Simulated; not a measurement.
Consider HgTe.

The calculation's input:

```
crystal:
  lattice:
    - [4.6554375016, 0.0, 0.0]
    - [-2.3277187508, 4.0317271421, 0.0]
    - [0.0, 0.0, 10.42318864]
  atoms:
    - { symbol: Hg, position: [0.31614153, 0.31614153, 0.0] }
    - { symbol: Hg, position: [0.0, 0.68385847, 0.6666666667] }
    - { symbol: Hg, position: [0.68385847, 0.0, 0.3333333333] }
    - { symbol: Te, position: [0.48557095, 0.48557095, 0.5] }
    - { symbol: Te, position: [0.0, 0.51442905, 0.1666666667] }
    - { symbol: Te, position: [0.51442905, 0.0, 0.8333333333] }
basis:
  ecutwfc: 420
kpoints:
  mp_grid: { grid: [6, 6, 4] }
hamiltonian:
  xc: pbesol
scf:
  occupations: { method: gaussian, width: 0.05 }
output:
  forces: true
  stress: true
  eigenvalues: true
  write_density: true
  write_potential: true
  elf: true
  volumetric_format: npy
```

Run with:

```sh
dft run input.yaml --threads 2 --pin off --max-ram 5120MiB --backend cpu --events-out ev --progress --plain --runs-dir out
```

Below, planes, directions and counts refer to the conventional cell (a = 4.66 Å, b = 4.66 Å, c = 10.42 Å, α = 90.00°, β = 90.00°, γ = 120.00°).

Space group P3₁21; a cell that goes back to a database of computed crystals (as listed there, or changed since), not necessarily the ambient phase.

These are results of DFT PBEsol, scalar-relativistic, plane waves, PAW, not measurements.

Predict the valence pseudo-density and electron localisation function between the atoms.

Answer. Hg–Te (2.72 Å): ρ is about 0.45 e/Å³ halfway; the ELF is about 0.50 at the midpoint and 0.30 at its lowest between the atoms: no localised pair shows between them.

Does the calculation make it a metal, or give it a gap?

Answer. It is gapped, with a Kohn–Sham gap of 0.61 eV at the computed k-points (the band edges may lie off the mesh, which would make the gap smaller).

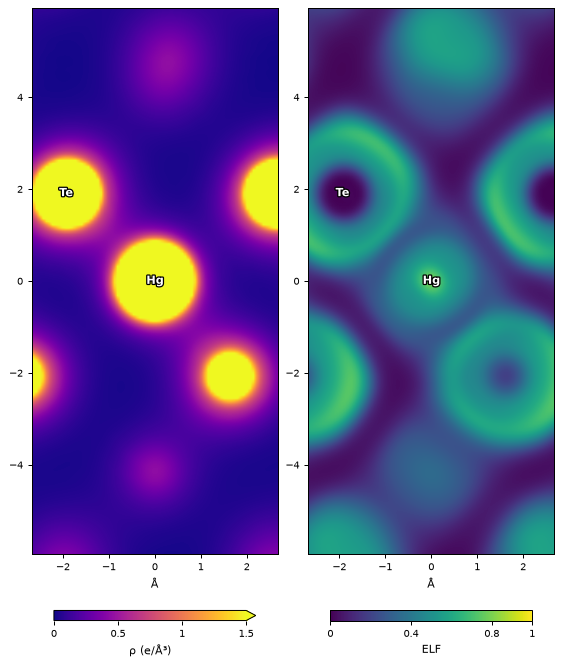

Computed valence pseudo-density and electron localisation function on the (011̄) plane of the conventional cell, in this order. Atoms just off the plane (Te, 0.6 Å away) can leave unmarked features too.

A run of the PBEsol single point behind this (6 atoms in its input) took 31 s of wall time on 2 threads of AMD EPYC 7R43 (Zen 3), with a peak memory of 0.62 GiB. The host was shared, so the time is rough. The program was a development build.
